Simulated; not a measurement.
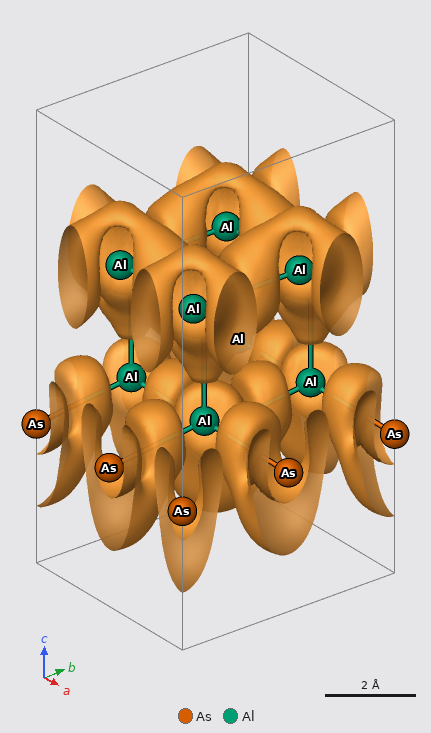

AlAs (slab). Isosurface of the ELF at 0.65 (orange), seen slightly off an axis. Core shells and regions of very low density are left out. Sticks mark near contacts.

Relaxed with some atoms or directions held in place (force components of up to 0.7 eV/Å remain).

The calculation used DFT PBE+D3(BJ), scalar-relativistic, plane waves, PAW.

Core electrons are frozen (PAW), and the valence fields are smoothed inside the atomic spheres.

> Describe the localisation domains.

At this value the surface marks out four regions on As in which the atom's valence shell and bonds are merged and sheets that run through the cell in two directions, counted in one cell of 16 atoms. Counts are for one cell; the picture repeats the cell along the surface. Profiles from the grid: Al–As (2.38 Å): the ELF peaks at about 0.90 between the atoms; localised, covalent bonding. Al–As (2.45 Å): the ELF peaks at about 0.90 between the atoms (a covalent bond).

> Does the calculation make it a metal, or give it a gap?

It is gapped, with a Kohn–Sham gap of 0.26 eV at the computed k-points, an upper bound to the gap of this method.

Cost: a run of the PBE+D3(BJ) relaxation behind this (16 atoms in its input) took 18 s on 4 threads of Arm Neoverse V1, with a peak memory of 1.4 GiB. Launch command: `dft run input.yaml --threads 4 --pin off --max-ram 12288MiB --backend cpu --events-out ev --progress --plain --runs-dir out`. The host was shared, and the program was a development build.
